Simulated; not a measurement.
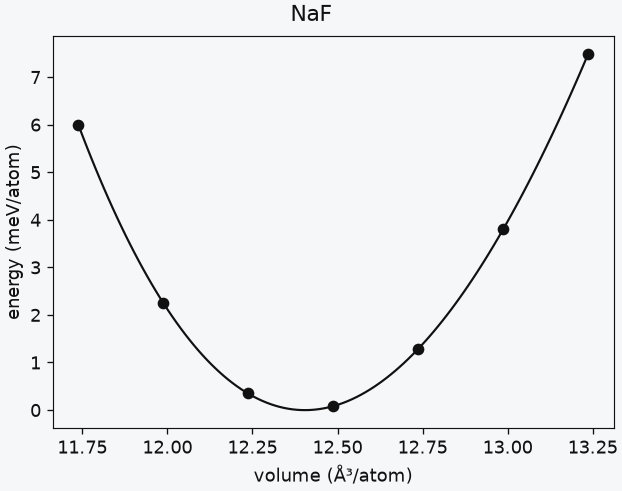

The plot gives the computed energy against volume for NaF, space group Fm-3m (No. 225).

Cell as given: a = 3.281 Å, b = 3.281 Å, c = 3.281 Å, α = 60.00°, β = 60.00°, γ = 60.00°; 2 atoms.

Calculation: all-electron LAPW DFT, no spin polarisation; energies at scaled volumes of the given cell, shape and fractions fixed, counted from the fit's minimum, third-order Birch-Murnaghan fit. Level: PBEsol.

k mesh 10×10×10; occupations Fermi–Dirac; smearing width 0.05 eV; potentials all electron LAPW, scalar relativistic; program settings basis error eV/atom 0.0005.

This calculation gives: equilibrium volume 12.40 Å³/atom and bulk modulus 48.5 GPa.

Now F is replaced by H on all its sites, which gives NaH in the same structure. The second calculation uses k mesh 9×9×9. How do these quantities change?

The equilibrium volume rises from 12.40 to 13.75 Å³/atom (+11 %) and the bulk modulus falls from 48.5 to 23.9 GPa (−51 %).

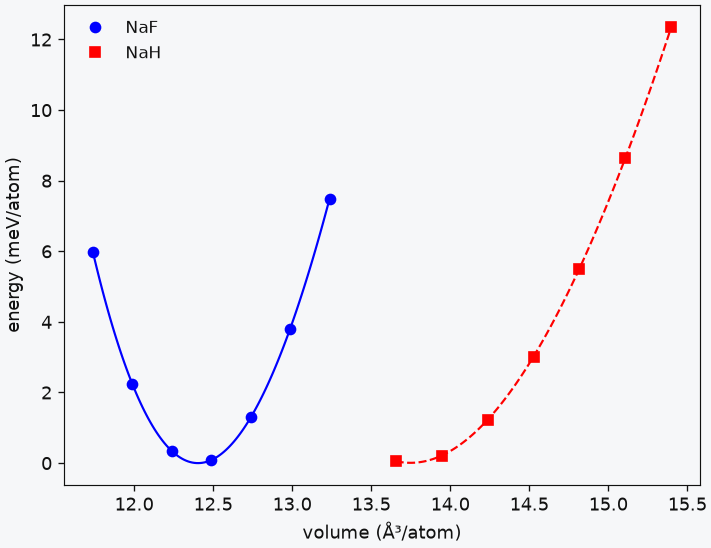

The two results together.

V0 and the bulk modulus come from third-order Birch–Murnaghan fits.

Cost: of two timed runs behind this (PBEsol equation of state; inputs of 2 atoms), the shorter needed 15 s of wall time and the longer 38 s, on one thread of Arm Neoverse V1 or Arm Neoverse V2. The hosts were shared with other jobs. The program was a development build.
